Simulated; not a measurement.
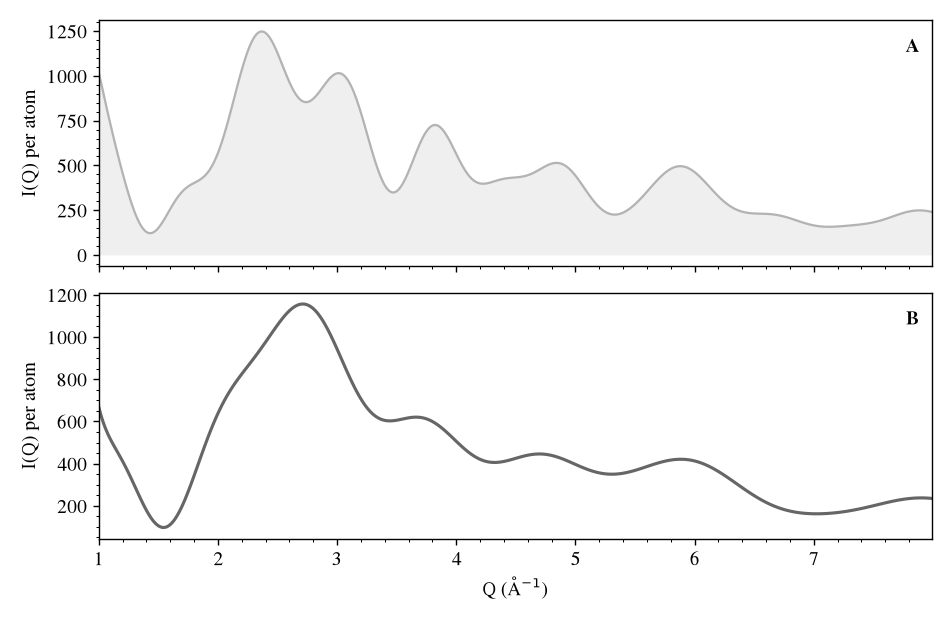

X-ray scattering of spheres cut from the crystal structure of MoSe2 (P-3m1, a = 3.321 Å, b = 3.321 Å, c = 38.736 Å, α = 90.00°, β = 90.00°, γ = 120.00°), calculated atom by atom with the Debye equation (B = 0.5 Å², no relaxation of the surface). Basis of the simulation: the end point of a relaxation with DFT PBE, scalar-relativistic, plane waves, PAW.

**The spheres are 10 and 14 Å across. Which curve is which?**

curve A: 14 Å (57 atoms); curve B: 10 Å (19 atoms). Peak widths go roughly as 2π/D, so the largest sphere has the sharpest peaks.

The PBE cell relaxation behind this (12 atoms in its input) took 86 s of wall time on 4 threads (processor not recorded). The program was a development build.
